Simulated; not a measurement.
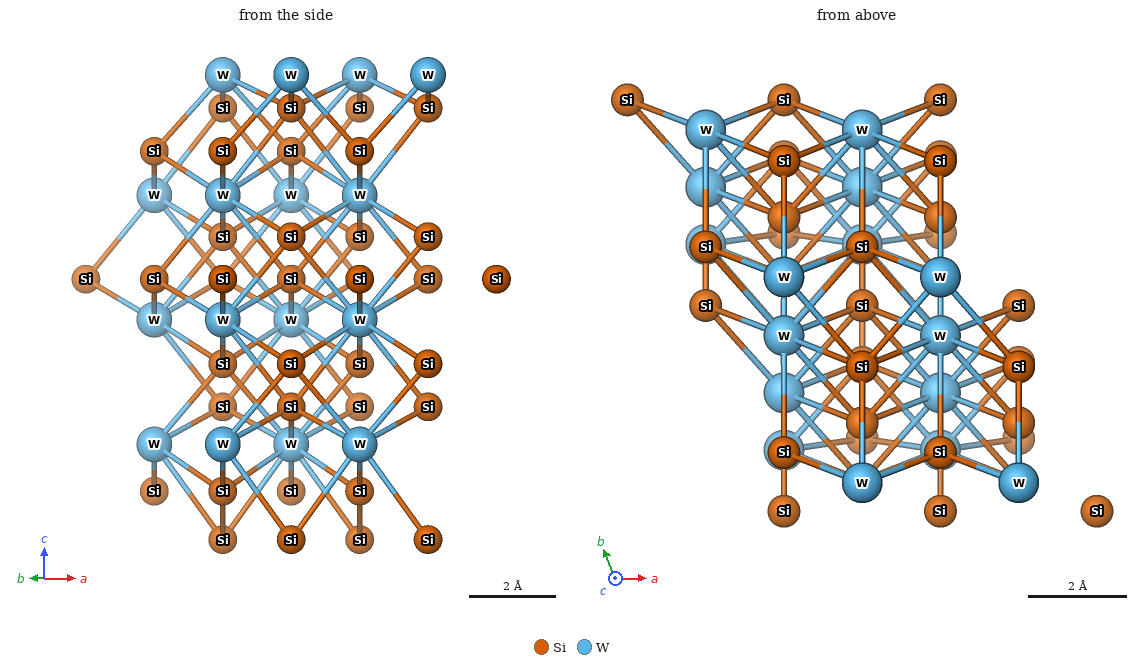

A ball-and-stick picture of a periodic slab, seen from the side and from above. The surface normal points up in side views; the vacuum is left out. 2×2 cells are drawn in the plane, with atoms at the edges repeated.

The cell holds 8 Si, 4 W. The slab was cut from bulk Si2W (I4/mmm).

**What is exposed at the top and at the bottom?**

The top face ends in W, the bottom face in Si. The faces differ, so the slab can carry a dipole.

**Give the thickness from the bottom atom to the top atom.**

About 11 Å from the lowest to the highest atom.

**Go down through the slab and list the planes.**

Twelve planes: W / Si / Si / W / Si / Si / W / Si / Si / W / Si / Si.

**Which (hkl) is this?**

(1 0 1).

Electronic-structure method: DFT r2SCAN, scalar-relativistic, plane waves, PAW. Parameters: a 500 eV plane-wave basis, 12×8×1 k-mesh, Gaussian smearing of 0.1 eV, no spin polarisation.

**What work functions does the calculation give?**

3.76 eV at the top and 5.81 eV at the bottom.

The model was built from a structure based on an entry of the Crystallography Open Database, from which, or from its relaxed cell, a slab was cut. The atoms were relaxed in a fixed cell with DFT r2SCAN, scalar-relativistic, plane waves, PAW.

The r2SCAN relaxation behind this (12 atoms in its input) took 6.2 min of wall time on 2 threads of AMD EPYC 9R45 (Zen 5), with a peak memory of 2.1 GiB. Launch command: `dft run input.yaml --threads 2 --pin off --max-ram 5120MiB --backend cpu --events-out ev --progress --plain --runs-dir out`. The host was shared, and the program was a development build.
